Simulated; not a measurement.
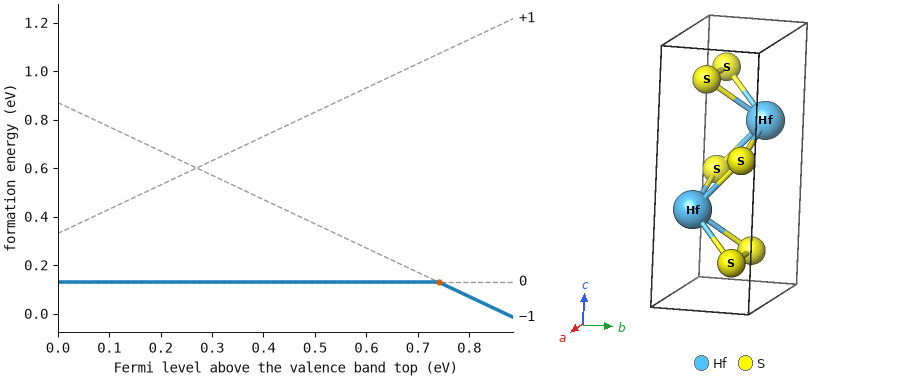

Method: charge states of a point defect in a periodic supercell, each relaxed, energies over the elements' standard states with the Fermi level at the host's valence band top, point-charge and potential alignment terms added, no band filling term, levels over that top; plane waves with PAW datasets; energies extrapolated to zero smearing. Level: PBEsol, allowed.

```
                   setting                                                   value
   host atoms in supercell                                                      32
               wave cutoff                                                  420 eV
                    k mesh                                                   2×2×2
               occupations                                                Gaussian
            smearing width                                                 0.01 eV
                   k shift                            (0.5, 0.5, 0.5) (mesh steps)
        start displacement                                                  0.06 Å
               defect kind                                            interstitial
             added element                                                       H
              defect place  (0.1667, 0.25, 0.1) (fraction of the host cell vector)
                  host gap                                                0.886 eV
static dielectric xx yy zz                                     (10.68, 15.9, 5.98)
```

Cell as given: a = 5.039 Å, b = 3.568 Å, c = 9.079 Å, α = 90.00°, β = 97.09°, γ = 90.00°; 8 atoms.

Formation energy of each charge state against the Fermi level for interstitial (added H) in HfS₃. The thick line follows the lowest charge state; the axis spans the host's computed gap. The cell is drawn beside the plot.

The stable charge changes at 0.74 eV (0/−1) above the valence band top. Of the charges run, the lowest is 0 at the valence band top, 0 at mid-gap and −1 at the conduction band bottom, 0.89 eV higher. With the Fermi level at mid-gap the formation energy is 0.1 eV against the elements' standard states.

Note: bands overlap; charged cell in a neutralising background; coarse k mesh; narrow smearing for a metal; random start near the defect, other minima possible; small supercell; starting moments lost.

Wall time of the runs: PBEsol single point (32 atoms), 6.9 s; PBEsol relaxation (3 runs, 33 atoms), 88 s to 8.5 min each. They ran on 4 threads of Intel Xeon Platinum 8259CL (Skylake/Cascade Lake). Launch command: `dft run input.yaml --threads 4 --pin off --max-ram 10240MiB --backend cpu --events-out ev --progress --plain --runs-dir out`. Each time covers all that its run computed. The machines were shared, so the times are rough. The program was a development build.
